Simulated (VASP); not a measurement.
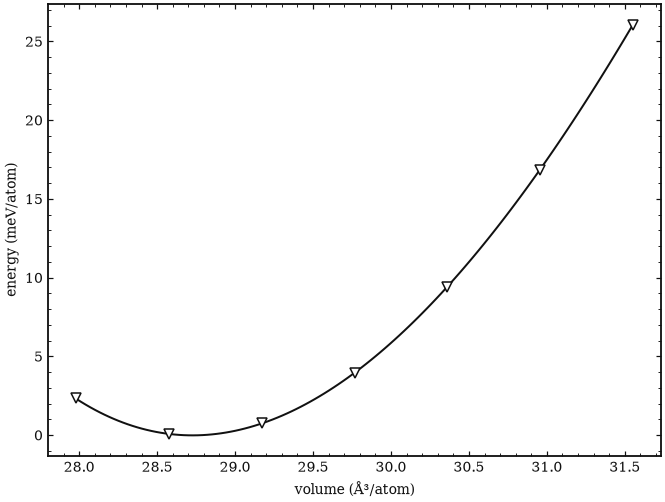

Plotted: energy against volume for SnTe, space group Pm-3m (No. 221).

The given structure:
```yaml
crystal:
  lattice:
    - [3.90470, 0.00000, 0.00000]
    - [0.00000, 3.90470, 0.00000]
    - [0.00000, 0.00000, 3.90470]
  atoms:
    - { symbol: Te, position: [0.50000, 0.50000, 0.50000] }
    - { symbol: Sn, position: [0.00000, 0.00000, 0.00000] }
```

Method: plane-wave DFT, no spin polarisation; energies at scaled volumes of the given cell, shape and fractions fixed, counted from the fit's minimum, third-order Birch-Murnaghan fit (VASP 6.6.1). Level: r2SCAN.

- k mesh: 7×7×7
- occupations: Fermi–Dirac
- smearing width: 0.05 eV
- potentials: VASP PAW PBE potentials, recommended
- wave cutoff: 520 eV

From this curve and the settings, what does the calculation give for the pressure at the same points?

The pressure falls from 1.01 GPa at volume 27.98 Å³/atom to −2.75 GPa at 31.55 Å³/atom, and changes sign near 28.72 Å³/atom.

```
volume (Å³/atom)  pressure (GPa)
           27.98            1.01
           28.58            0.18
           29.17           -0.58
           29.77           -1.23
           30.36           -1.80
           30.96           -2.30
           31.55           -2.75
```

Wall-clock times with 2 atoms in the input: r2SCAN equation of state (7 runs), 49 s to 6.6 min each; r2SCAN single point, 60 s. They ran on one MPI rank of AMD EPYC 9R45 (Zen 5). Launch command: `mpirun -np 1 vasp_std > vasp.out`. Each time covers all that its run computed. The hosts were shared with other jobs, which can slow a run.
